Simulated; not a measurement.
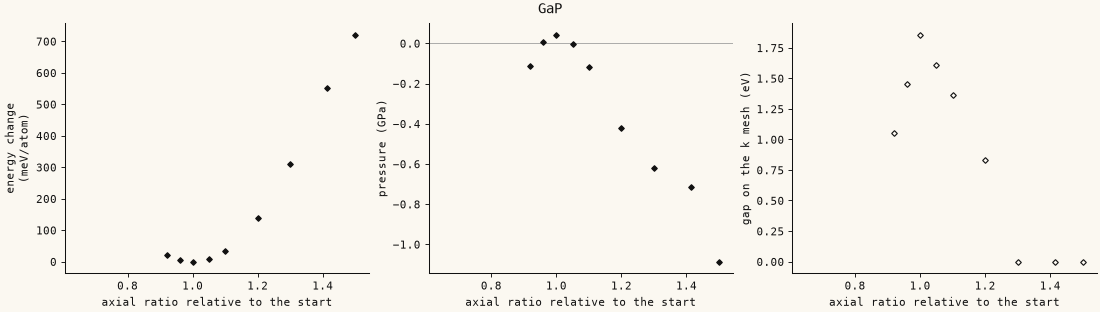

The picture above shows the energy change, pressure and gap on the k mesh against relative axial ratio for GaP, space group F-43m (No. 216).

Starting cell:
```xyz
2
Lattice="0.0000 2.7252 2.7252 2.7252 0.0000 2.7252 2.7252 2.7252 0.0000" Properties=species:S:1:pos:R:3 pbc="T T T"
Ga    0.0000    0.0000    0.0000
P     4.0879    4.0879    4.0879
```

How it was computed, with an electronic-structure code: deformation of a crystal at fixed volume, lengths along the axis scaled against those across it, fractional coordinates fixed, by plane-wave density functional theory with PAW datasets, free energies less that of the undisturbed cell, pressure positive in compression; scalar-relativistic. Level: r2SCAN, no spin polarisation.

wave cutoff 500 eV; k mesh 10×10×10; occupations Gaussian; smearing width 0.05 eV; k shift (0, 0, 0) (mesh steps); start as given; path tetragonal; axis direction (0, 0, 1) (Cartesian unit vector).

The points at relative axial ratio 0.650, 0.707, 0.780 and 0.850 are left out of the plot. What values does the calculation give there?

| axial ratio relative to the start | energy change (meV/atom) | pressure (GPa) | gap on the k mesh (eV) |
| --- | --- | --- | --- |
| 0.650 | 366 | −4.588 | 0.000 |
| 0.707 | 266 | −3.000 | 0.000 |
| 0.780 | 155 | −1.459 | 0.000 |
| 0.850 | 74 | −0.578 | 0.367 |

Limits of the calculation: gap closes along the scan on a mesh chosen for the insulator; reference crystal is not relaxed.

Run times: 13 of the runs behind this (r2SCAN single point; inputs of 2 atoms) took 10 to 23 s of wall time each (median 19 s), on one thread of AMD EPYC (Zen 3). Launch command: `dft run input.yaml --threads 1 --pin off --max-ram 2560MiB --backend cpu --events-out ev --progress --plain --runs-dir out`. The hosts were shared with other jobs. The program was a development build.
